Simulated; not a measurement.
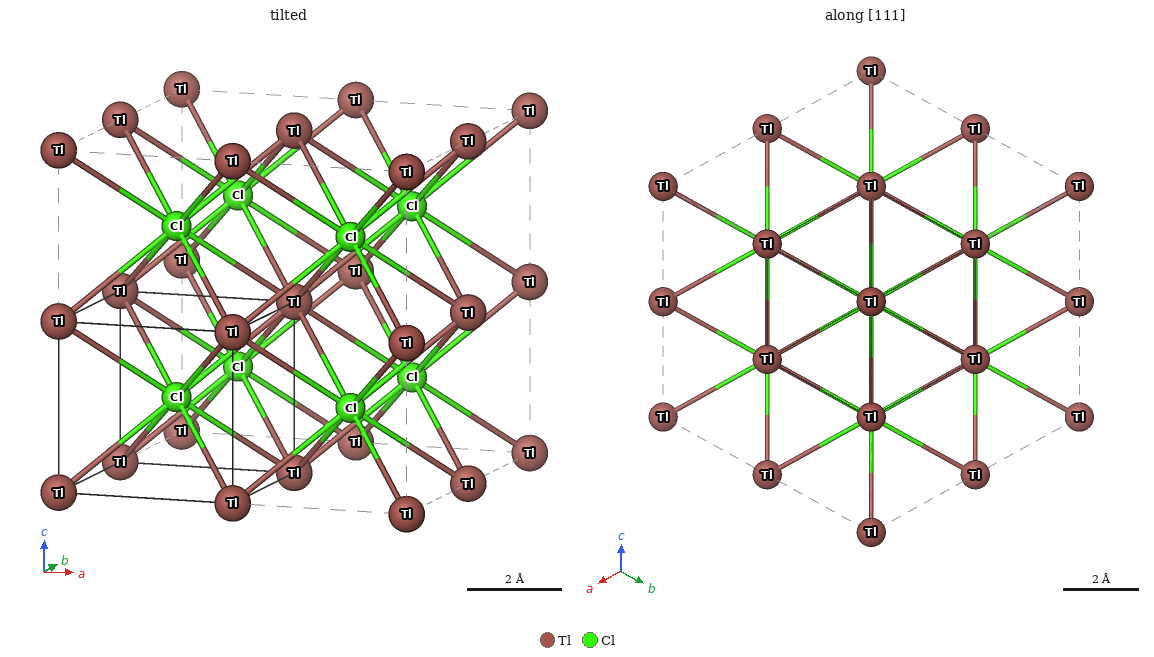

The figure gives a ball-and-stick picture of the atoms, viewed slightly off an axis and along [111]. The conventional unit cell (solid box) is repeated to 2×2×2 cells. Cell: a = 3.949 Å, b = 3.949 Å, c = 3.719 Å, α = 90.00°, β = 90.00°, γ = 90.00°.

Summary of the structure:

- It has the composition TlCl.
- The lattice is primitive tetragonal and the space group P4/mmm (No. 123).
- Counting shared atoms by their share gives 1 Tl, 1 Cl, or 2 atoms.
- Tl bonds to eight Cl in a cubic arrangement at about 3.4 Å. Each Cl atom is coordinated by eight Tl in a cubic arrangement at about 3.4 Å.
- The bonds build a three-dimensional framework.

Origin of the cell: a structure as deposited in the Crystallography Open Database. The cell was then strained or its atoms displaced on purpose. A calculation with the program used it as input.

Timing: the PBE+D3(BJ) single point behind this (2 atoms in its input) took 2.8 s (wall time) on one thread (processor not recorded). The program was a development build.
